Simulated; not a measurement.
# BN (slab): what the fields show

```
B N
1.0
     2.50876    0.00000    0.00000
    -1.25438    2.21610    0.00000
     0.00000    0.00000   26.00000
B N
1 1
Direct
  0.99941 0.99883 0.50000
  0.66725 0.33451 0.50000
```

Changed on purpose from its base cell (strain along y +0.020, atoms relaxed).

Method: DFT PBE+D3(BJ), scalar-relativistic, plane waves, PAW.

Core electrons are frozen (PAW), and the valence fields are smoothed inside the atomic spheres.

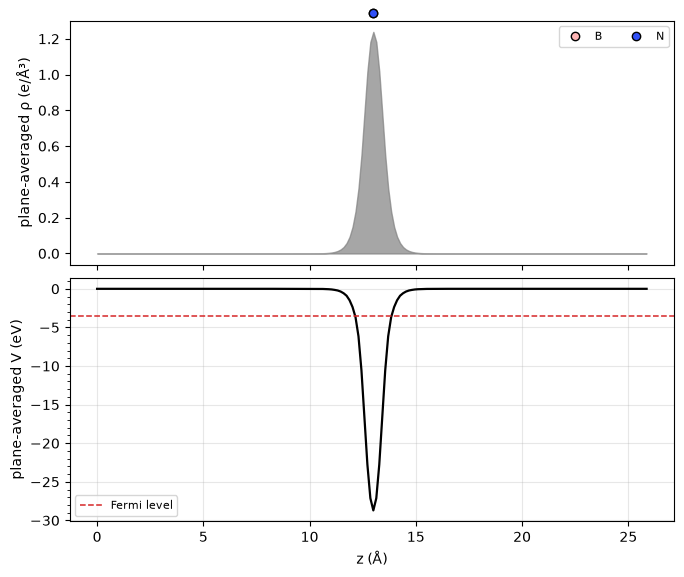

Figure 1. Plane average of the electrostatic potential energy of an electron and of the valence pseudo-density across the slab. Circles mark the heights of the atoms.

Q: How far above the Fermi level of the calculation is the vacuum level?

A: 3.6 eV. The slab has a gap, so where the Fermi level lies in it, or at its edge, is a convention, and this isn't a work function in the metallic sense.

Q: What are the slab's thickness and the vacuum gap?

A: The outermost nuclei are 0.0 Å apart, in 1 atomic plane; the rest of the cell's height, 26.0 Å, is vacuum.

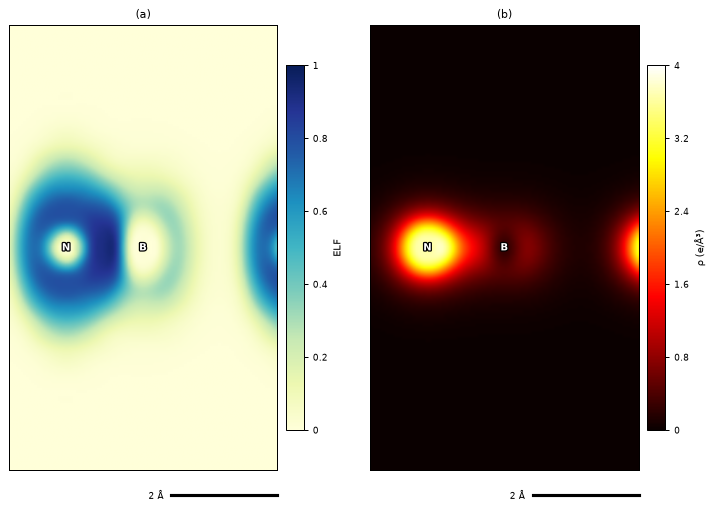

Figure 2. (a) ELF; (b) valence charge density (pseudo) on the (110) plane of the calculation cell, a cut from vacuum to vacuum.

Q: Read the bonding off the picture.

A:
- The section cuts through B and N sites.
- B–N (1.46 Å): ρ is about 1.8 e/Å³ halfway; the ELF peaks at about 0.95 between the atoms, as expected for a shared but strongly polarised pair.
- The density dies away to nearly zero in the vacuum.

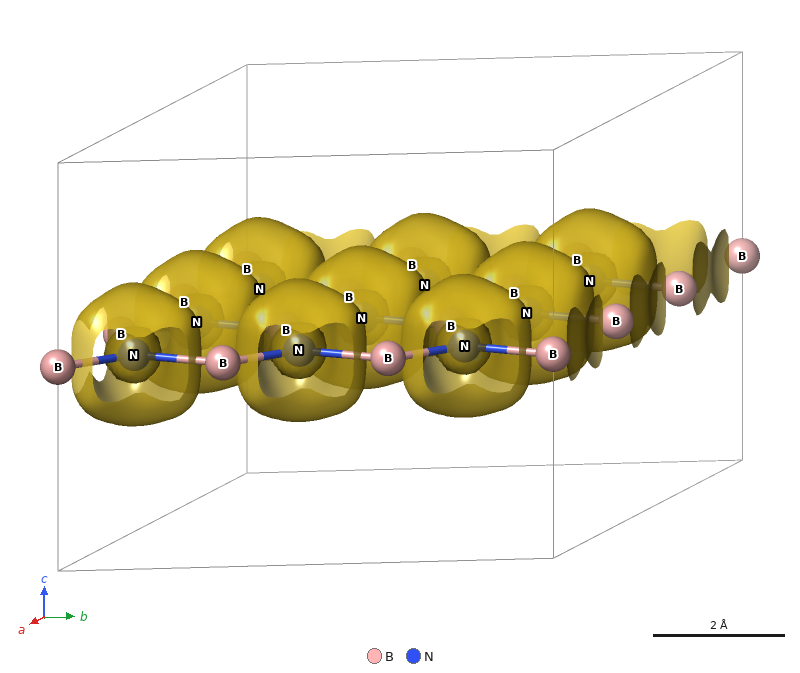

Figure 3. Isosurface of the ELF at 0.65 (yellow), seen slightly off an axis. Only the valence region is drawn (cores and ρ < 0.01 e/Å³ removed). Sticks mark near contacts.

Q: Identify the bonds, lone pairs and shells in this picture.

A: At this value the surface marks out one region on N in which the atom's valence shell and bonds are merged, counted in one cell of 2 atoms. Counts are for one cell; the picture repeats the cell along the surface.

Time and hardware: the PBE+D3(BJ) relaxation behind this (2 atoms in its input) needed 23 s (wall time) on one thread (processor not recorded). The command was `dft run input.yaml --threads 1 --pin off --max-ram 3072MiB --backend cpu --events-out ev --progress --plain --runs-dir out`. The program was a development build.
